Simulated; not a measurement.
**Al₂As₂H: single-point calculation**

System: Al₂As₂H (slab, 10 atoms in the cell).
Method: DFT, PBEsol, plane waves, PAW, no spin polarisation.

The structure derives from an entry of the Crystallography Open Database. Figures and captions count atoms from 1; the log counts them from 0 in places.

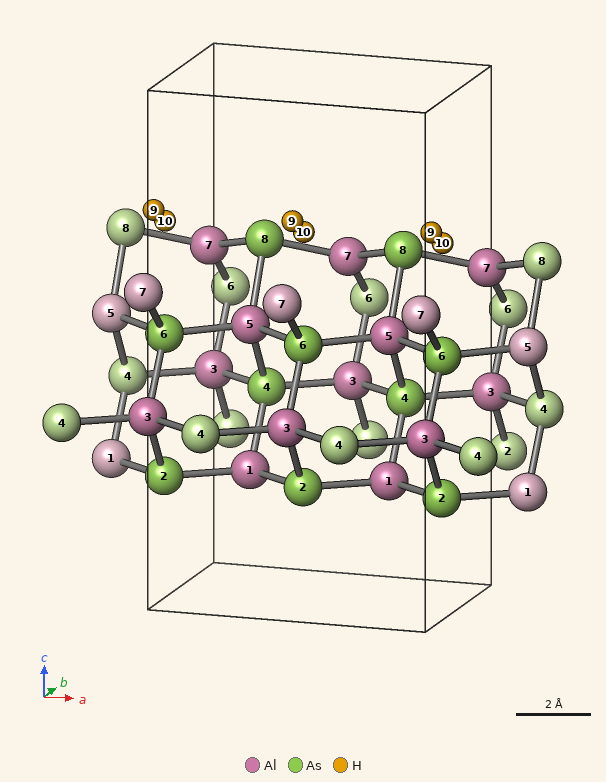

**Figure 1.** The structure as given in the input (ball-and-stick view of the 2 × 1 repeat of the cell, with the vacuum cut short, seen slightly off an axis; neighbours outside the cell are drawn fainter; atoms are numbered from 1 in the order of the input). An atom can appear more than once, as a periodic image.

Key numbers

```tsv
quantity	value
outcome	converged
electrons treated	74
free energy	−21382.0762 eV
Fermi energy	−0.626 eV
gap on the k-point mesh	1.01 eV
largest force (length of the vector)	1.774 eV/Å
hardware	4 threads of Intel Xeon @ 2.50GHz (Skylake/Cascade Lake), 32 GiB of memory available, shared host
wall time	19 s (CPU time 71 s)
peak memory	1.2 GiB
```

Remarks

Settings noted for this run: scf.initial_density.chi_scale set to 0.1.

Input file
```yaml
crystal:
  lattice:
    - [4.0125456551, 0.0, 0.0]
    - [0.0, 5.6745964851, 0.0]
    - [0.0, 0.0, 25.0188184827]
  atoms:
    - { symbol: Al, position: [0.5, 0.5, 0.3397442611] }
    - { symbol: As, position: [0.0, 0.25, 0.3397442611] }
    - { symbol: Al, position: [0.0, 0.0, 0.4199348117] }
    - { symbol: As, position: [0.5, 0.75, 0.4199348117] }
    - { symbol: Al, position: [0.5005386441, 0.5022000325, 0.5035221161] }
    - { symbol: As, position: [0.0004797069, 0.2537685254, 0.5001019288] }
    - { symbol: Al, position: [-1.21036e-05, -0.0662323678, 0.5635440957] }
    - { symbol: As, position: [0.4997973504, 0.718811855, 0.5884142905] }
    - { symbol: H, position: [-0.0191653069, 0.13092613, 0.6457929532] }
    - { symbol: H, position: [0.0102333544, 0.2410747482, 0.6281442582] }
basis:
  ecutwfc: 420
kpoints:
  mp_grid: { grid: [7, 5, 1] }
hamiltonian:
  xc: pbesol
scf:
  occupations: { method: gaussian, width: 0.05 }
  initial_density: { chi_scale: 0.1 }
output:
  forces: true
  eigenvalues: true
efield:
  axis: 3
  dipole_correction: true
  ramp_width: 0.04
```

Run as:
```bash
dft run input.yaml --threads 4 --pin off --max-ram 10240MiB --backend cpu --events-out ev --progress --plain --runs-dir out
```

The program's output
```
Engine: dft, x86_64-unknown-linux-gnu
Pseudopotentials: kind: paw
Pseudopotential: Al, paw, valence charge 3, recommended cutoff 420 eV (normal), Al.paw
Pseudopotential: As, paw, valence charge 15, recommended cutoff 420 eV (normal), As.paw
Pseudopotential: H, paw, valence charge 1, recommended cutoff 420 eV (normal), H.paw
Functional definition: PBEsol
  exchange = pbesol_x
  correlation = pbesol_c
Crystal: 10 atoms, lattice volume = 569.668 Å³
Basis set: ecut = 420 eV, 11205 PW (Γ), exchange–correlation on 54×80×360 points (8 copies of the dense FFT grid, shifted against one another)
Bands: 47, of which v1, the nominal top of the filled ones, is band 37 counted from 1 (36 counted from 0)
Symmetry: 1 space group operations
Space group: P1 (ITA 1), of the structure as read, at distance tolerance 8.3e-5 Å
k-points: 18 of 35 (time reversal used)
Non-local potential: Al, projectors of the file, l = 0: 2, l = 1: 2, l = 2: 1
Non-local potential: As, projectors of the file, l = 0: 2, l = 1: 2, l = 2: 3, l = 3: 1
Non-local potential: H, projectors of the file, l = 0: 2, l = 1: 1
PAW form: soft (Blöchl's): semilocal exchange-correlation on the pseudo side does not see the compensation charge
PAW frozen core: Al, regenerated for the run's functional, and the local potential with it (the file was generated under x = pbe(κ = 0.804, μ = 0.2195149727645171), c = pbe(β = 0.06672455060314922))
PAW frozen core: As, regenerated for the run's functional, and the local potential with it (the file was generated under x = pbe(κ = 0.804, μ = 0.2195149727645171), c = pbe(β = 0.06672455060314922))
PAW one-centre angular grid: Al, 110 points (default); XC on 64 Gauss nodes
PAW one-centre angular grid: As, 590 points (default); XC on 64 Gauss nodes
PAW one-centre angular grid: H, 110 points (default); XC on 64 Gauss nodes
Initial density: superposition of atomic densities (chi_scale 0.1, normalization cell), built separately for each of the 2 bonded fragments (scf.initial_density.interfragment_charge_transfer: auto; true builds it for the cell as a whole; a typed value also counts as a typed key of the start: scf.initial_density.chi_scale says what that changes, if anything)
Initial wavefunctions: pseudopotential atomic-orbital guess
Functional: x = pbesol(κ = 0.804, μ = 0.12345679012345678), c = pbesol(β = 0.046)
SCF iter   1: F=—  HF=-21383.769141 eV  |F-HF|=—  |Δ(HF+E_count)|=         —  Δρ=2.64e-2  dr2=5.80e0  ethr=3.10e-3  p=-0.049 e·Å  D=-1.55e-2 V/Å  ΔV_dip=0.39 eV  dr2_dipole=1.71e-4  V_vac-E_F(+/−)=6.32/5.93 eV  ⟨swp⟩=7.8  Hψ=3784  notcnv=0  defer=3
efield: sawtooth ramp at fractional position 0.9728 (placed from the atoms, in the widest stretch of the axis that holds none; the zero of the levels goes with the place), width 0.0400; the density the first Hamiltonian is built on has a dipole p = -0.049 e·Å; the dipole correction subtracts the counter field D = -1.55e-2 V/Å, which shifts the + side's vacuum level by +0.39 eV against the − side's; the planar-averaged density in the ramp window peaks in size at 5.3e-7 e/Å³
preconditioner: auto → Resta (q_TF=auto, 1.942 Å⁻¹)  ε∞=2.1  [insulator: Δε(μ)=1.740 eV  Ē_g=8.534 eV  σ=0.050 eV  W_gap=1.00  n_scr=70 (ndim 8)  ℏωp=9.1 eV  f_vac=0.579  D(μ)=0.00/eV (n_scr^D=0)  ε∞_Penn≈2.1  vacuum switching on, ρ_ref=5.3e-3 e/Å³]
SCF iter   2: F=—  HF=-21382.339605 eV  |F-HF|=—  |Δ(HF+E_count)|=    1.43e0  Δρ=1.26e-2  dr2=9.58e-1  ethr=3.10e-3  p=-0.036 e·Å  D=-1.14e-2 V/Å  ΔV_dip=0.29 eV  dr2_dipole=4.36e-3  V_vac-E_F(+/−)=5.02/4.73 eV  ⟨swp⟩=3.1  Hψ=1464  notcnv=0  defer=63
SCF iter   3: F=—  HF=-21382.134041 eV  |F-HF|=—  |Δ(HF+E_count)|=   2.06e-1  Δρ=3.90e-3  dr2=3.67e-1  ethr=1.29e-3  p=0.039 e·Å  D=1.25e-2 V/Å  ΔV_dip=-0.31 eV  dr2_dipole=8.49e-3  V_vac-E_F(+/−)=4.47/4.79 eV  ⟨swp⟩=3.2  Hψ=1238  notcnv=0  defer=63
SCF iter   4: F=—  HF=-21382.081630 eV  |F-HF|=—  |Δ(HF+E_count)|=   5.24e-2  Δρ=1.37e-3  dr2=6.72e-2  ethr=4.96e-4  p=-0.004 e·Å  D=-1.33e-3 V/Å  ΔV_dip=0.03 eV  dr2_dipole=2.22e-2  V_vac-E_F(+/−)=4.39/4.35 eV  ⟨swp⟩=3.4  Hψ=1293  notcnv=0  defer=63
SCF iter   5: F=—  HF=-21382.077653 eV  |F-HF|=—  |Δ(HF+E_count)|=   3.98e-3  Δρ=8.27e-4  dr2=2.48e-2  ethr=9.08e-5  p=0.055 e·Å  D=1.76e-2 V/Å  ΔV_dip=-0.44 eV  dr2_dipole=8.08e-3  V_vac-E_F(+/−)=4.02/4.46 eV  ⟨swp⟩=3.6  Hψ=1108  notcnv=0  defer=63
SCF iter   6: F=—  HF=-21382.075540 eV  |F-HF|=—  |Δ(HF+E_count)|=   2.11e-3  Δρ=4.01e-4  dr2=1.50e-3  ethr=3.35e-5  p=0.039 e·Å  D=1.24e-2 V/Å  ΔV_dip=-0.31 eV  dr2_dipole=1.71e-4  V_vac-E_F(+/−)=4.12/4.43 eV  ⟨swp⟩=1.2  Hψ=994  notcnv=0  defer=63
SCF iter   7: F=—  HF=-21382.076010 eV  |F-HF|=—  |Δ(HF+E_count)|=   4.70e-4  Δρ=1.43e-4  dr2=1.57e-4  ethr=2.02e-6  p=0.039 e·Å  D=1.24e-2 V/Å  ΔV_dip=-0.31 eV  dr2_dipole=1.01e-5  V_vac-E_F(+/−)=4.11/4.42 eV  ⟨swp⟩=2.0  Hψ=1025  notcnv=0  defer=63
SCF iter   8: F=—  HF=-21382.076165 eV  |F-HF|=—  |Δ(HF+E_count)|=   1.55e-4  Δρ=3.17e-5  dr2=8.15e-6  ethr=2.12e-7  p=0.039 e·Å  D=1.24e-2 V/Å  ΔV_dip=-0.31 eV  dr2_dipole=5.45e-8  V_vac-E_F(+/−)=4.10/4.41 eV  ⟨swp⟩=2.0  Hψ=1055  notcnv=0  defer=63
SCF iter   9: F=—  HF=-21382.076186 eV  |F-HF|=—  |Δ(HF+E_count)|=   2.09e-5  Δρ=1.01e-5  dr2=7.72e-7  ethr=1.10e-8  p=0.039 e·Å  D=1.24e-2 V/Å  ΔV_dip=-0.31 eV  dr2_dipole=3.43e-10  V_vac-E_F(+/−)=4.09/4.40 eV  ⟨swp⟩=2.0  Hψ=1445  notcnv=0  defer=63
SCF iter  10: F=-21382.076187 eV  HF=-21382.076187 eV  |F-HF|=4.82e-8  |Δ(HF+E_count)|=   9.62e-7  Δρ=2.98e-6  dr2=6.66e-8  ethr=1.35e-10  p=0.039 e·Å  D=1.24e-2 V/Å  ΔV_dip=-0.31 eV  dr2_dipole=1.82e-11  V_vac-E_F(+/−)=4.09/4.40 eV  ⟨swp⟩=15.6  Hψ=4999  notcnv=0
SCF 1 converged in 10 iterations: F = -21382.076187 eV  dr2 = 6.66e-8
  greatest PAW one-centre occupation: 0.999 electrons in one spin orbital (limit 2), on the As atom at site 7 (counted from 0), in its partial waves of l = 2
```

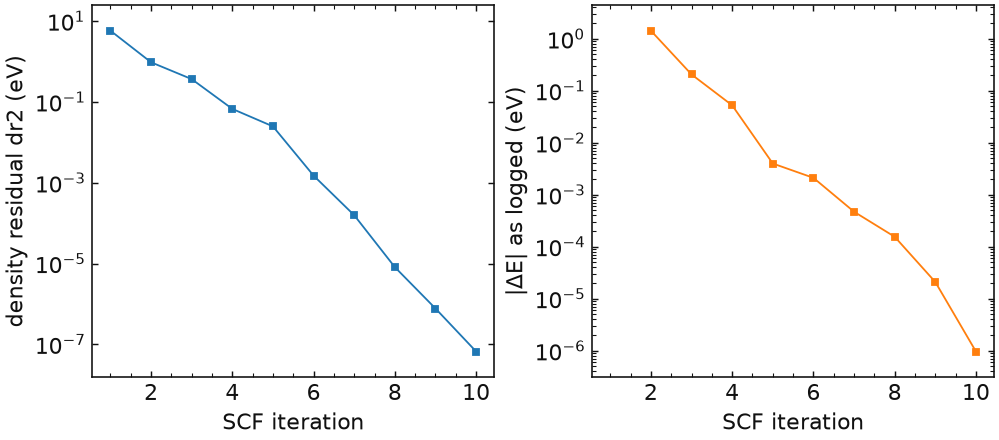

**Figure 2.** Convergence of the self-consistent field: density residual dr2 and size of the energy change against the SCF iteration. The residual falls at every step.

```
SCF converged after 10 iterations
Free energy (F): -21382.076187 eV
Harris-Foulkes:  -21382.076187 eV  (|F-HF|=4.82e-8)
Internal energy: -21382.076187 eV  (E = F + TS)
E sigma→0 (E₀):  -21382.076187 eV
Fermi energy:    -0.626386 eV
Dipole field:    D = 0.012400 V/Å  (p = 0.039039 e·Å, saw-weighted, corrected)
Work function:   Φ+ = 4.0930 eV   Φ− = 4.4032 eV
Levels:          The Fermi level and band energies are counted from a zero that moves with the ramp; work functions are not
--- Per-component energies (eV) ---
  E_band       = -1613.524474
  E_kinetic    = 525.877272
  E_local      = -49406.729513  (includes V_loc(G=0)·N_el)
  E_nonlocal   = -2627.865182
  E_hartree    = 24718.733687
  E_xc         = -485.049440
  E_vxc        = -450.107807  (∫ρ·V_xc dr)
  E_paw        = -8992.552956  (= ΣΔE_a)
  E_vpaw       = 907.252229  (= ΣTr[D̂ρ^β])
  E_aug_tail   = -0.002352  (compensation charges beyond the density's cutoff)
  E_efield     = 0.000242  (sawtooth field / dipole correction)
  E_vefield    = 0.617181  (∫n·V_field dr)
  E_ewald      = 14881.569784
  E_core_change = 3.942271  (= ΣΔE_core)
  E_smearing   = -0.000000  (= −TS)
  E_closure    = -0.000000  (closes the sum)
  Σ components = -21382.076187   (vs F -21382.076187, Δ=0.00e0)
--- Forces (eV/Å), atoms counted from 1 ---
  atom   1  Al     0.00044805    -1.12051925     1.37532223
  atom   2  As    -0.00007746     0.37778349    -1.17922463
  atom   3  Al     0.00093935     0.40940090     0.02593112
  atom   4  As     0.00077514     0.33096506    -0.23000464
  atom   5  Al    -0.00214835    -0.00533816     0.00358477
  atom   6  As    -0.00062590     0.00138467     0.00450094
  atom   7  Al    -0.00382671     0.00196662     0.00680422
  atom   8  As     0.00337720     0.00281985    -0.00321959
  atom   9  H      0.00778396     0.02349410    -0.02376823
  atom  10  H     -0.00664631    -0.02192775     0.02010722
  max |Σ_I F_I| component: 3.34e-5 eV/Å
--- Band table (eV; the first three rows and the last of 18) ---
  k-point 0: bands = ["-35.7273", "-35.7184", "-35.7143", "-35.7003", "-35.6936", "-35.6889", "-35.6811", "-35.6741", "-35.6638", "-35.6549", "-35.4187", "-35.4054", "-35.3932", "-35.3734", "-35.3700", "-35.2023", "-35.1980", "-35.1308", "-35.1117", "-35.0961", "-12.7608", "-11.9112", "-11.1749", "-10.8573", "-8.1303", "-6.3392", "-5.4679", "-4.7037", "-4.0381", "-3.2784", "-3.1210", "-2.9127", "-2.3708", "-2.1058", "-1.6136", "-1.2210", "-1.2131", "-0.0386", "0.5257", "1.4720", "1.6888", "1.9961", "2.5355", "3.0669", "3.1478", "3.3736", "3.5337"]
  k-point 1: bands = ["-35.7273", "-35.7184", "-35.7143", "-35.7003", "-35.6936", "-35.6889", "-35.6811", "-35.6741", "-35.6638", "-35.6549", "-35.4187", "-35.4054", "-35.3932", "-35.3734", "-35.3700", "-35.2023", "-35.1980", "-35.1308", "-35.1117", "-35.0961", "-12.6415", "-11.8516", "-11.3121", "-10.9863", "-8.1740", "-6.1691", "-5.7918", "-4.7230", "-3.5702", "-3.4947", "-2.9963", "-2.7593", "-2.3036", "-1.9515", "-1.7124", "-1.4191", "-1.2491", "0.1312", "0.6907", "1.3976", "1.6776", "1.9323", "2.1784", "3.1895", "3.2903", "3.5444", "3.6046"]
  k-point 2: bands = ["-35.7273", "-35.7184", "-35.7143", "-35.7003", "-35.6936", "-35.6889", "-35.6811", "-35.6741", "-35.6638", "-35.6549", "-35.4186", "-35.4054", "-35.3932", "-35.3734", "-35.3700", "-35.2023", "-35.1980", "-35.1308", "-35.1117", "-35.0961", "-12.3069", "-11.8736", "-11.5760", "-11.1630", "-8.2331", "-6.2652", "-5.7099", "-4.8133", "-3.9466", "-2.7193", "-2.6445", "-2.4367", "-2.1883", "-2.0781", "-1.8670", "-1.6831", "-1.2383", "-0.0049", "0.9693", "1.2904", "1.7469", "1.9704", "2.5603", "2.8831", "3.2494", "3.5308", "3.6796"]
  k-point 17: bands = ["-35.7267", "-35.7184", "-35.7146", "-35.7007", "-35.6928", "-35.6886", "-35.6815", "-35.6740", "-35.6627", "-35.6552", "-35.4175", "-35.4057", "-35.3936", "-35.3733", "-35.3697", "-35.2014", "-35.1984", "-35.1307", "-35.1120", "-35.0956", "-11.7219", "-11.3828", "-10.9594", "-10.5909", "-8.1834", "-6.3153", "-6.0889", "-5.7716", "-5.6784", "-4.0016", "-3.7644", "-3.4008", "-3.1074", "-2.8716", "-2.6204", "-2.0218", "-1.1900", "-0.0950", "0.4436", "1.5202", "1.8143", "1.9232", "2.3164", "2.9012", "3.3530", "3.6053", "3.9859"]
```

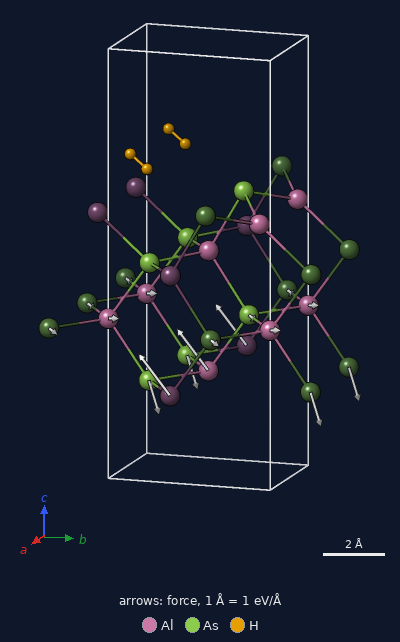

**Figure 3.** Forces on the atoms as white arrows (ball-and-stick view of the cell of the calculation, with the vacuum cut short, seen slightly off an axis; neighbours outside the cell are drawn fainter); the smallest are left out. The largest act on Al1 (1.77 eV/Å); As2 (1.24 eV/Å). Atoms are counted from 1 in the order of the input and aren't labelled in the picture. The geometry is not a stationary point of this energy.
